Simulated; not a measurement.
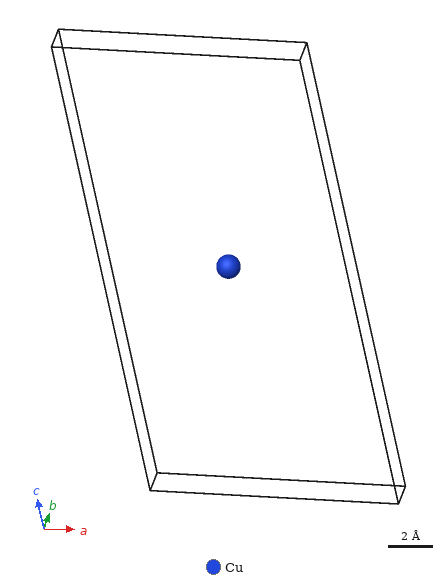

Ball-and-stick drawing of the structure, looking from a general direction. Thin lines show the simulation cell, with boundary atoms drawn in all their periodic places. Cell: a = 11.570 Å, b = 2.238 Å, c = 22.224 Å, α = 90.00°, β = 101.93°, γ = 90.00°.

Describe the crystal.

- The element is copper.
- The cell holds one atom.
- Each Cu atom is coordinated by two Cu in a linear arrangement at about 2.2 Å.
- The bonds build Cu chains along [010].

The structure was taken from a structure listed in the Materials Project. Earlier steps of the study may have refined or changed the cell and positions. A calculation with the program used it as input.

The PBE+D3(BJ) single point behind this took 4 s of wall time on 2 threads of AMD EPYC 7R43 (Zen 3), with a peak memory of 0.63 GiB. The host was shared, and the program was a development build.
